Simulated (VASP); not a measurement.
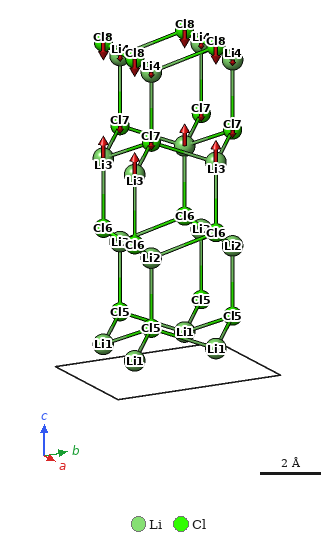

This is a relaxation of a slab of composition LiCl. The starting structure is drawn; red arrows show the displacements, at their true length.

The picture is a ball-and-stick view of the 2 × 2 repeat of the cell, outlined in the plane, without the vacuum, seen slightly off an axis.

The run lets the atoms move in a fixed cell. 4 atoms are held fixed.

Computed with VASP 6.6.1, Kohn-Sham DFT of a periodic cell, PBE with D3, VASP PAW PBE potentials, recommended.

Input file:
```
SYSTEM = LiCl
  PREC = Accurate
  ENCUT = 520
  EDIFF = 1E-7
  ISMEAR = 0
  SIGMA = 0.05
  LREAL = .False.
  LASPH = .True.
  NELM = 80
  ALGO = Normal
  ISIF = 2
  LWAVE = .False.
  LCHARG = .False.
  LDIPOL = .True.
  IDIPOL = 3
  DIPOL = 0.5 0.5 0.500
  GGA = PE
  IVDW = 11
  IBRION = 2
  NSW = 40
  EDIFFG = -0.02
```

Command:
```bash
cat potpaw_PBE.64/Li_sv/POTCAR potpaw_PBE.64/Cl/POTCAR > POTCAR
mpirun -np 1 vasp_std > vasp.out
```

Describe the change and its energy.

The energy falls by 0.246 eV per cell of the calculation in 27 geometry steps. Largest force component: 0.61 eV/Å at the start, 1.2 eV/Å at the end. The largest move is that of Li3, 0.78 Å along the normal (+c). Largest moves by element: Li 0.78 Å, Cl 0.63 Å. The cell doesn't change. Some distances before and after: Li3–Cl8 3.960 → 2.548 Å, Li3–Cl6 2.397 → 3.177 Å, Li3–Cl7 2.397 → 2.284 Å, Li4–Cl8 2.397 → 2.296 Å. New near contacts form, among them: Li3–Cl8 (3.96 → 2.55 Å). Bond angles that change, for instance: Li3–Cl7–Li4 109.0° → 82.8°, Cl7–Li4–Cl8 109.0° → 99.3°, Cl7–Li3–Cl7 109.9° → 118.5°.

Cost: the PBE+D3 relaxation behind this (8 atoms in its input) needed 56 min (wall time) on one MPI rank of Intel Xeon Platinum 8559C (Emerald Rapids). The host was shared with other jobs, which can slow a run.
